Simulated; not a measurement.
## MoSe$_{2}$: geometry relaxation (part 1 of 2)

MoSe$_{2}$ (6 atoms in the cell), computed with DFT PBE, scalar-relativistic, plane waves, PAW, no spin polarisation.

The structure was made by swapping elements on the sites of another compound; it need not be a known phase. It belongs to a series of runs on one base structure; here: Te -> Se on all its sites, cell and atoms relaxed.

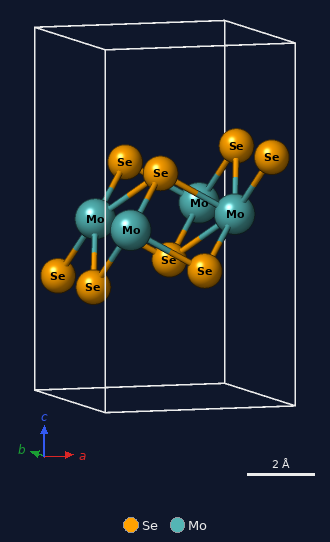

*The input geometry (ball-and-stick view of the 1 × 2 repeat of the cell, with the vacuum cut short, seen slightly off an axis).*

**The input**
```yaml
crystal:
  lattice:
    - [6.0020531047, 0.0, 0.0025073637]
    - [0.0, 3.2683832275, 0.0]
    - [-0.0666367988, 0.0, 34.0937541255]
  atoms:
    - { symbol: Se, position: [0.0775788843, 0.75, 0.4427981946] }
    - { symbol: Se, position: [0.9224211157, 0.25, 0.5572018054] }
    - { symbol: Se, position: [0.569710316, 0.25, 0.4591075358] }
    - { symbol: Se, position: [0.430289684, 0.75, 0.5408924642] }
    - { symbol: Mo, position: [0.8193229191, 0.75, 0.5026976282] }
    - { symbol: Mo, position: [0.1806770809, 0.25, 0.4973023718] }
basis:
  ecutwfc: 420
kpoints:
  mp_grid: { grid: [4, 6, 1] }
hamiltonian:
  xc: pbe
scf:
  occupations: { method: gaussian, width: 0.1 }
output:
  forces: true
  stress: true
  eigenvalues: true
relax:
  adjacent_minimum: "off"
  f_tol: 0.05
  max_steps: 60
  cell: { stress_tol: 0.5 }
```

Run as:
```bash
dft run input.yaml --threads 1 --pin off --max-ram 2560MiB --backend cpu --events-out ev --progress --plain --runs-dir out
```

**Log**
```
Engine: dft, x86_64-unknown-linux-gnu
Pseudopotentials: kind: paw
Pseudopotential: Se, paw, valence charge 16, recommended cutoff 420 eV (normal), Se.paw
Pseudopotential: Mo, paw, valence charge 14, recommended cutoff 420 eV (normal), Mo.paw
Functional definition: PBE
  parameter kappa = 0.804
  parameter beta = 0.06672455060314922
  exchange = pbe_x(kappa = kappa, mu = beta*pi^2/3)
  correlation = pbe_c(beta = beta)
Crystal: 6 atoms, lattice volume = 668.818 Å³
Basis set: ecut = 420 eV, 13119 PW (Γ), exchange–correlation on 90×48×480 points (8 copies of the dense FFT grid, shifted against one another)
Bands: 56, of which v1, the nominal top of the filled ones, is band 46 counted from 1 (45 counted from 0)
Symmetry: 4 space group operations
Space group: P21/m (ITA 11), of the structure as read, at distance tolerance 8.7e-5 Å
k-points: 12 of 24
Non-local potential: Se, projectors of the file, l = 0: 2, l = 1: 2, l = 2: 3, l = 3: 1
Non-local potential: Mo, projectors of the file, l = 0: 3, l = 1: 2, l = 2: 2, l = 3: 1
PAW form: soft (Blöchl's): semilocal exchange-correlation on the pseudo side does not see the compensation charge
PAW one-centre angular grid: Se, 590 points (default); XC on 64 Gauss nodes
PAW one-centre angular grid: Mo, 590 points (default); XC on 64 Gauss nodes
Initial density: superposition of atomic densities (neutral atoms: chi_scale 0, normalization atom), corrected by the library's trained network
Initial wavefunctions: pseudopotential atomic-orbital guess
Functional: x = pbe(κ = 0.804, μ = 0.2195149727645171), c = pbe(β = 0.06672455060314922)
SCF iter   1: F=—  HF=-31791.683157 eV  |F-HF|=—  |Δ(HF+E_count)|=         —  Δρ=2.99e-3  dr2=1.18e-1  ethr=1.77e-3  ⟨swp⟩=9.6  Hψ=2790  notcnv=0
preconditioner: auto → LDOS  [insulator: Δε(μ)=0.269 eV  Ē_g=7.985 eV  σ=0.100 eV  W_gap=0.55  n_scr=66 (ndim 8)  ℏωp=8.6 eV  f_vac=0.789  D(μ)=1.14/eV (n_scr^D=6)  ε∞_Penn≈2.2  β→1.0]
SCF iter   2: F=—  HF=-31791.740885 eV  |F-HF|=—  |Δ(HF+E_count)|=   5.77e-2  Δρ=4.45e-3  dr2=5.39e-1  ethr=1.28e-4  ⟨swp⟩=2.5  Hψ=1227  notcnv=0  defer=24
SCF iter   3: F=—  HF=-31791.682601 eV  |F-HF|=—  |Δ(HF+E_count)|=   5.83e-2  Δρ=1.08e-3  dr2=2.37e-2  ethr=1.28e-4  ⟨swp⟩=2.0  Hψ=914  notcnv=0  defer=24
SCF iter   4: F=—  HF=-31791.679243 eV  |F-HF|=—  |Δ(HF+E_count)|=   3.36e-3  Δρ=1.47e-4  dr2=3.24e-4  ethr=2.58e-5  ⟨swp⟩=2.0  Hψ=840  notcnv=0  defer=24
SCF iter   5: F=—  HF=-31791.679141 eV  |F-HF|=—  |Δ(HF+E_count)|=   1.02e-4  Δρ=4.49e-5  dr2=3.18e-5  ethr=3.52e-7  ⟨swp⟩=3.4  Hψ=1257  notcnv=0  defer=24
SCF iter   6: F=—  HF=-31791.679038 eV  |F-HF|=—  |Δ(HF+E_count)|=   1.03e-4  Δρ=1.26e-5  dr2=2.23e-6  ethr=3.45e-8  ⟨swp⟩=2.0  Hψ=853  notcnv=0  defer=24
SCF iter   7: F=—  HF=-31791.679038 eV  |F-HF|=—  |Δ(HF+E_count)|=   3.13e-7  Δρ=3.27e-6  dr2=1.20e-7  ethr=2.42e-9  ⟨swp⟩=2.0  Hψ=859  notcnv=0  defer=24
SCF iter   8: F=-31791.679038 eV  HF=-31791.679038 eV  |F-HF|=3.70e-8  |Δ(HF+E_count)|=   1.93e-7  Δρ=1.07e-6  dr2=1.23e-8  ethr=1.09e-10  ⟨swp⟩=17.6  Hψ=2961  notcnv=0
SCF 1 converged in 8 iterations: F = -31791.679038 eV  dr2 = 1.23e-8
  greatest PAW one-centre occupation: 1.000 electrons in one spin orbital (limit 2), on the Se atom at site 1 (counted from 0), in its partial waves of l = 2
relax step   1: F+E_penalty+E_count = -31791.67903820 eV  Δ(F+E_penalty+E_count) = +0.000e0 eV  max|allowed force component| = 1.164e0 eV/Å  Δτ_max = 0.0000 Å  P = -0.434 GPa  Ω = 668.818 Å³  (8 SCF iters, dr2 threshold 1.00e-7 eV, accepted)
Crystal: 6 atoms, lattice volume = 664.778 Å³
Basis set: ecut = 420 eV, 13053 PW (Γ), exchange–correlation on 90×48×480 points (8 copies of the dense FFT grid, shifted against one another)
Initial density: handed on by an earlier stage of this run
Initial wavefunctions: those handed on with the density
iter 1 solved again at ethr=2.47e-4 eV; its pass at ethr=3.10e-3 eV (dr2=2.27e-1 eV) is discarded
SCF iter   1: F=—  HF=-31791.624505 eV  |F-HF|=—  |Δ(HF+E_count)|=         —  Δρ=7.81e-3  dr2=2.28e-1  ethr=2.47e-4  ⟨swp⟩=1.2  Hψ=3204  notcnv=0
preconditioner: auto → LDOS  [insulator: Δε(μ)=0.131 eV  Ē_g=8.198 eV  σ=0.100 eV  W_gap=0.63  n_scr=66 (ndim 8)  ℏωp=8.6 eV  f_vac=0.792  D(μ)=1.16/eV (n_scr^D=6)  ε∞_Penn≈2.1  β→1.0]
SCF iter   2: F=—  HF=-31791.614024 eV  |F-HF|=—  |Δ(HF+E_count)|=   1.05e-2  Δρ=2.96e-3  dr2=7.41e-2  ethr=2.47e-4  ⟨swp⟩=3.0  Hψ=1167  notcnv=0
SCF iter   3: F=—  HF=-31791.594232 eV  |F-HF|=—  |Δ(HF+E_count)|=   1.98e-2  Δρ=1.10e-3  dr2=2.35e-2  ethr=8.06e-5  ⟨swp⟩=2.1  Hψ=1082  notcnv=0
SCF iter   4: F=—  HF=-31791.590082 eV  |F-HF|=—  |Δ(HF+E_count)|=   4.15e-3  Δρ=2.91e-4  dr2=8.99e-4  ethr=2.56e-5  ⟨swp⟩=2.0  Hψ=914  notcnv=0
SCF iter   5: F=—  HF=-31791.589837 eV  |F-HF|=—  |Δ(HF+E_count)|=   2.45e-4  Δρ=6.91e-5  dr2=4.21e-5  ethr=9.77e-7  ⟨swp⟩=2.8  Hψ=1073  notcnv=0
SCF iter   6: F=—  HF=-31791.589785 eV  |F-HF|=—  |Δ(HF+E_count)|=   5.19e-5  Δρ=1.98e-5  dr2=1.01e-6  ethr=4.58e-8  ⟨swp⟩=2.0  Hψ=926  notcnv=0
SCF iter   7: F=-31791.589789 eV  HF=-31791.589788 eV  |F-HF|=4.35e-7  |Δ(HF+E_count)|=   2.96e-6  Δρ=5.79e-6  dr2=1.88e-7  ethr=6.52e-10  ⟨swp⟩=12.8  Hψ=3226  notcnv=0
SCF 2 converged in 7 iterations: F = -31791.589789 eV  dr2 = 1.88e-7
relax step   2: F+E_penalty+E_count = -31791.58978871 eV  Δ(F+E_penalty+E_count) = +8.925e-2 eV  max|allowed force component| = 1.335e0 eV/Å  Δτ_max = 0.1848 Å  P = +0.301 GPa  Ω = 664.778 Å³  energy of the carried Pulay correction = +9.718e-5 eV  (7 SCF iters, dr2 threshold 6.00e-7 eV, rejected (line search))
Crystal: 6 atoms, lattice volume = 667.174 Å³
Basis set: ecut = 420 eV, 13081 PW (Γ), exchange–correlation on 90×48×480 points (8 copies of the dense FFT grid, shifted against one another)
iter 1 solved again at ethr=8.38e-5 eV; its pass at ethr=3.10e-3 eV (dr2=7.71e-2 eV) is discarded
SCF iter   1: F=—  HF=-31791.824382 eV  |F-HF|=—  |Δ(HF+E_count)|=         —  Δρ=4.48e-3  dr2=7.49e-2  ethr=8.38e-5  ⟨swp⟩=2.0  Hψ=2781  notcnv=0
preconditioner: auto → LDOS  [insulator: Δε(μ)=0.162 eV  Ē_g=8.116 eV  σ=0.100 eV  W_gap=0.73  n_scr=64 (ndim 8)  ℏωp=8.6 eV  f_vac=0.790  D(μ)=0.73/eV (n_scr^D=4)  ε∞_Penn≈2.1  β→1.0]
SCF iter   2: F=—  HF=-31791.819951 eV  |F-HF|=—  |Δ(HF+E_count)|=   4.43e-3  Δρ=1.57e-3  dr2=2.19e-2  ethr=8.14e-5  ⟨swp⟩=2.0  Hψ=1080  notcnv=0
SCF iter   3: F=—  HF=-31791.813127 eV  |F-HF|=—  |Δ(HF+E_count)|=   6.82e-3  Δρ=5.33e-4  dr2=4.26e-3  ethr=2.39e-5  ⟨swp⟩=2.1  Hψ=1077  notcnv=0
SCF iter   4: F=—  HF=-31791.811906 eV  |F-HF|=—  |Δ(HF+E_count)|=   1.22e-3  Δρ=1.64e-4  dr2=4.19e-4  ethr=4.63e-6  ⟨swp⟩=2.6  Hψ=995  notcnv=0
SCF iter   5: F=—  HF=-31791.811850 eV  |F-HF|=—  |Δ(HF+E_count)|=   5.56e-5  Δρ=6.12e-5  dr2=7.71e-5  ethr=4.56e-7  ⟨swp⟩=2.0  Hψ=838  notcnv=0
SCF iter   6: F=—  HF=-31791.811819 eV  |F-HF|=—  |Δ(HF+E_count)|=   3.05e-5  Δρ=1.92e-5  dr2=4.85e-6  ethr=8.38e-8  ⟨swp⟩=1.7  Hψ=804  notcnv=0
SCF iter   7: F=—  HF=-31791.811723 eV  |F-HF|=—  |Δ(HF+E_count)|=   9.64e-5  Δρ=5.15e-6  dr2=3.11e-7  ethr=5.27e-9  ⟨swp⟩=2.0  Hψ=834  notcnv=0
SCF iter   8: F=—  HF=-31791.811723 eV  |F-HF|=—  |Δ(HF+E_count)|=   1.96e-7  Δρ=1.60e-6  dr2=1.50e-8  ethr=3.38e-10  ⟨swp⟩=2.0  Hψ=891  notcnv=0
SCF iter   9: F=-31791.811723 eV  HF=-31791.811723 eV  |F-HF|=7.57e-9  |Δ(HF+E_count)|=   4.12e-8  Δρ=4.22e-7  dr2=7.45e-10  ethr=6.52e-12  ⟨swp⟩=10.7  Hψ=3115  notcnv=0
SCF 3 converged in 9 iterations: F = -31791.811723 eV  dr2 = 7.45e-10
relax step   3: F+E_penalty+E_count = -31791.81172325 eV  Δ(F+E_penalty+E_count) = -1.327e-1 eV  max|allowed force component| = 2.252e-1 eV/Å  Δτ_max = 0.0816 Å  P = -0.026 GPa  Ω = 667.174 Å³  energy of the carried Pulay correction = +3.949e-5 eV  (9 SCF iters, accepted)
Crystal: 6 atoms, lattice volume = 667.120 Å³
Basis set: ecut = 420 eV, 13085 PW (Γ), exchange–correlation on 90×48×480 points (8 copies of the dense FFT grid, shifted against one another)
iter 1 solved again at ethr=1.83e-6 eV; its pass at ethr=3.10e-3 eV (dr2=1.69e-3 eV) is discarded
SCF iter   1: F=—  HF=-31791.815293 eV  |F-HF|=—  |Δ(HF+E_count)|=         —  Δρ=5.65e-4  dr2=1.70e-3  ethr=1.83e-6  ⟨swp⟩=2.1  Hψ=2366  notcnv=0
preconditioner: auto → LDOS  [insulator: Δε(μ)=0.130 eV  Ē_g=8.112 eV  σ=0.100 eV  W_gap=0.63  n_scr=64 (ndim 8)  ℏωp=8.6 eV  f_vac=0.790  D(μ)=0.87/eV (n_scr^D=4)  ε∞_Penn≈2.1  β→1.0]
SCF iter   2: F=—  HF=-31791.815381 eV  |F-HF|=—  |Δ(HF+E_count)|=   8.80e-5  Δρ=3.62e-4  dr2=2.38e-3  ethr=1.83e-6  ⟨swp⟩=2.0  Hψ=961  notcnv=0
SCF iter   3: F=—  HF=-31791.815118 eV  |F-HF|=—  |Δ(HF+E_count)|=   2.63e-4  Δρ=1.71e-4  dr2=6.85e-4  ethr=1.83e-6  ⟨swp⟩=2.0  Hψ=840  notcnv=0
SCF iter   4: F=—  HF=-31791.815042 eV  |F-HF|=—  |Δ(HF+E_count)|=   7.64e-5  Δρ=4.30e-5  dr2=2.86e-5  ethr=7.44e-7  ⟨swp⟩=1.9  Hψ=725  notcnv=0
SCF iter   5: F=—  HF=-31791.814916 eV  |F-HF|=—  |Δ(HF+E_count)|=   1.26e-4  Δρ=9.64e-6  dr2=1.86e-6  ethr=3.11e-8  ⟨swp⟩=2.1  Hψ=890  notcnv=0
SCF iter   6: F=-31791.814916 eV  HF=-31791.814916 eV  |F-HF|=5.75e-8  |Δ(HF+E_count)|=   1.97e-7  Δρ=2.43e-6  dr2=5.38e-8  ethr=6.52e-10  ⟨swp⟩=10.2  Hψ=2890  notcnv=0
SCF 4 converged in 6 iterations: F = -31791.814916 eV  dr2 = 5.38e-8
relax step   4: F+E_penalty+E_count = -31791.81491581 eV  Δ(F+E_penalty+E_count) = -3.193e-3 eV  max|allowed force component| = 2.708e-2 eV/Å  Δτ_max = 0.0126 Å  P = +0.006 GPa  Ω = 667.120 Å³  energy of the carried Pulay correction = +4.078e-5 eV  (6 SCF iters, dr2 threshold 6.00e-7 eV, accepted)
Basis set: ecut = 420 eV, 13085 PW (Γ), exchange–correlation on 80×48×480 points (8 copies of the dense FFT grid, shifted against one another)
Initial wavefunctions: pseudopotential atomic-orbital guess (no wavefunctions were taken with the density)
iter 1 solved again at ethr=2.66e-7 eV; its pass at ethr=3.10e-3 eV (dr2=2.45e-4 eV) is discarded
SCF iter   1: F=—  HF=-31791.809439 eV  |F-HF|=—  |Δ(HF+E_count)|=         —  Δρ=9.17e-5  dr2=1.27e-6  ethr=2.66e-7  ⟨swp⟩=4.0  Hψ=4578  notcnv=0
preconditioner: auto → LDOS  [insulator: Δε(μ)=0.131 eV  Ē_g=8.104 eV  σ=0.100 eV  W_gap=0.63  n_scr=64 (ndim 8)  ℏωp=8.6 eV  f_vac=0.790  D(μ)=0.86/eV (n_scr^D=4)  ε∞_Penn≈2.1  β→1.0]
SCF iter   2: F=—  HF=-31791.814873 eV  |F-HF|=—  |Δ(HF+E_count)|=   5.43e-3  Δρ=3.18e-6  dr2=1.64e-7  ethr=1.38e-9  ⟨swp⟩=3.6  Hψ=1561  notcnv=0
SCF iter   3: F=—  HF=-31791.814869 eV  |F-HF|=—  |Δ(HF+E_count)|=   4.33e-6  Δρ=2.98e-6  dr2=1.39e-7  ethr=1.78e-10  ⟨swp⟩=3.3  Hψ=1234  notcnv=0
SCF iter   4: F=—  HF=-31791.814871 eV  |F-HF|=—  |Δ(HF+E_count)|=   2.35e-6  Δρ=7.17e-7  dr2=8.21e-9  ethr=1.51e-10  ⟨swp⟩=2.0  Hψ=838  notcnv=0
SCF iter   5: F=-31791.814872 eV  HF=-31791.814871 eV  |F-HF|=1.59e-7  |Δ(HF+E_count)|=   2.21e-7  Δρ=3.91e-7  dr2=3.13e-9  ethr=6.52e-12  ⟨swp⟩=13.2  Hψ=2724  notcnv=0
SCF 5 converged in 5 iterations: F = -31791.814872 eV  dr2 = 3.13e-9
relax step   5: F+E_penalty+E_count = -31791.81487163 eV  Δ(F+E_penalty+E_count) = +4.418e-5 eV  max|allowed force component| = 2.710e-2 eV/Å  Δτ_max = 0.0000 Å  P = +0.006 GPa  Ω = 667.120 Å³  stress off target by 1.70e-2 GPa  SCF on the basis re-selected at this cell (its energy is not comparable with the rows above)  (5 SCF iters)
```

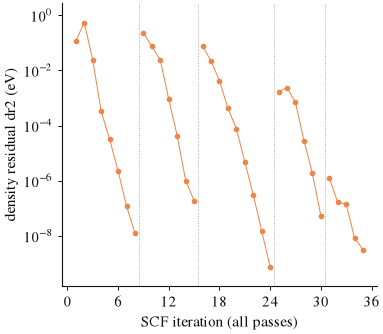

*Convergence of the self-consistent field: density residual dr2 against the SCF iteration. The dotted lines part the SCF passes of the relaxation: geometry steps, rejected trials and re-solves on a re-selected basis.*

The 5 passes take 5 to 9 iterations each, 35 in all.

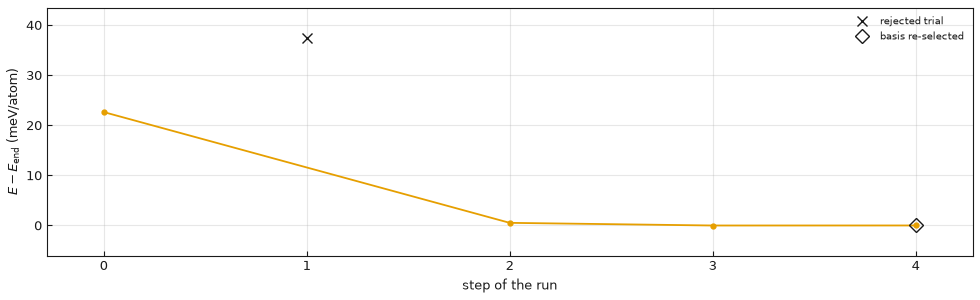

*Progress of the relaxation, step by step (the first geometry is step 0 here and step 1 in the log).*

Time and hardware: the PBE cell relaxation behind this (6 atoms in its input) took 41 s of wall time on one thread of AMD EPYC 9R45 (Zen 5), with a peak memory of 0.97 GiB. The host was shared with other jobs. The program was a development build.
